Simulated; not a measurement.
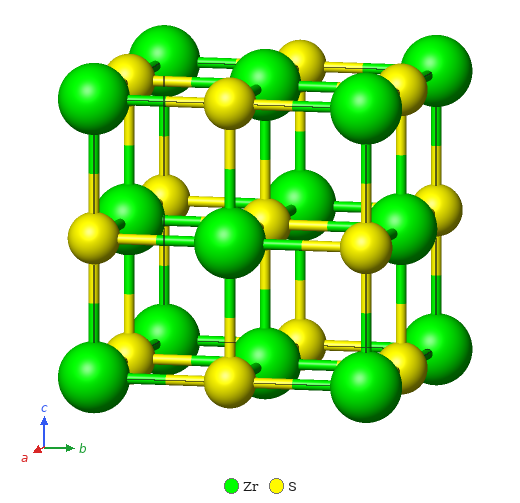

Shown here is a ball-and-stick view of the crystal, taken slightly off an axis. Thin lines show the conventional unit cell, with boundary atoms drawn in all their periodic places. Cell: a = 5.264 Å, b = 5.264 Å, c = 5.264 Å, α = 90.00°, β = 90.00°, γ = 90.00°.

Chemical formula ZrS. Its lattice is face-centred cubic, its space group Fm-3m (No. 225). The structure type is rock salt (NaCl type). Cell content 4 Zr, 4 S; Z = 4. Each Zr atom is coordinated by six S in an octahedral arrangement at about 2.6 Å. S is coordinated by six Zr in an octahedral arrangement at about 2.6 Å. Some metal-metal contacts may not be counted. The bonds build a three-dimensional framework.

The model was built from a structure as deposited in the Crystallography Open Database. It was relaxed with DFT r2SCAN, scalar-relativistic, plane waves, PAW under a constraint or pressure on the cell, so some stress remains.

Timing: the run behind this (2 atoms in its input) took 24 s of wall time on one thread (processor not recorded). The program was a development build.
